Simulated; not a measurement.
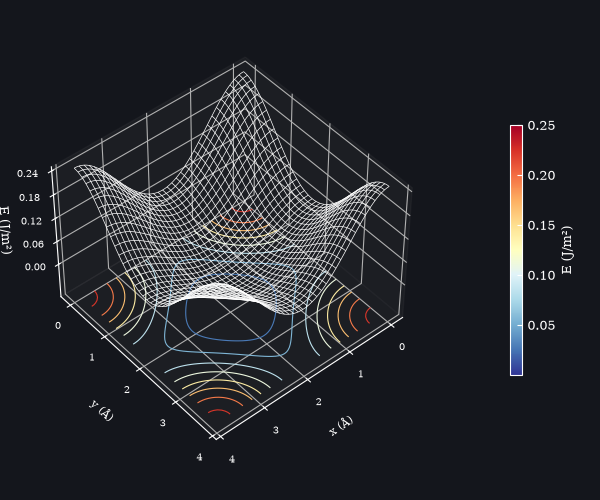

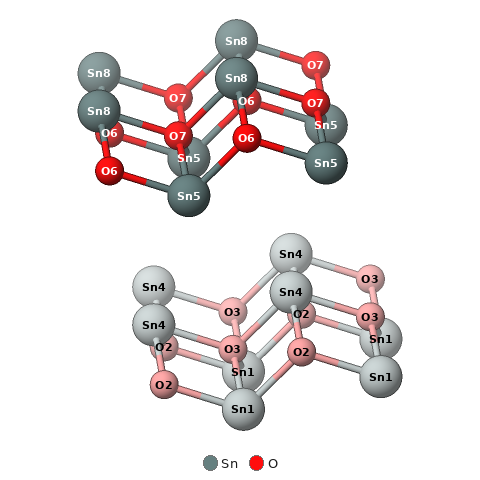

Energy landscape of a bilayer of two SnO sheets (8 atoms in the cell). The upper layer of a bilayer is slid over the lower one; relaxed at each slide: nothing; the origin of the map has Sn5 above Sn4; the distance between the facing planes is held at 3.80 Å. Places are given modulo a cell vector. The map is drawn in real space over the plane of the slide. Grid: 8 × 8 points; 15 points were computed and 49 follow by symmetry. Energies: J/m², counted from the lowest grid point. At a held distance the lowest stacking need not be the one that binds best once the distance relaxes. These are results of DFT PBE+D3(BJ), scalar-relativistic, plane waves, PAW, not measurements. Settings: cutoff 420 eV, k-mesh 7×7×1, gaussian smearing 0.05 eV, no spin polarisation.

In the figure: a relief with its contours projected below, the highest walls cut off. Between grid points the surface is interpolated. The second picture is the structure at the lowest point; the lower layer is drawn fainter.

Describe this landscape.

Answer. The lowest grid point is at (4/8, 4/8) of the cell vectors. No other kind of well shows on this grid. The highest grid point, (0/8, 0/8) of the cell vectors, lies 0.250 J/m² above the lowest. On the interpolated surface the easiest way out of the lowest well to its copy in the next cell or period passes a barrier of about 0.07 J/m². Facing atoms of the upper layer at the lowest point: Sn above Sn of a deeper plane, the O behind them above O; at the highest: Sn above Sn, the O behind them above O.

Each point was launched as `dft run input.yaml --threads 2 --pin off --max-ram 6144MiB --backend cpu --events-out ev --progress --plain --runs-dir out`. The whole map (15 points run) took 3.7 min on 2 threads of Intel(R) Xeon(R) 6975P-C (Granite Rapids), on a shared host.

PAW datasets: the set soft_1.
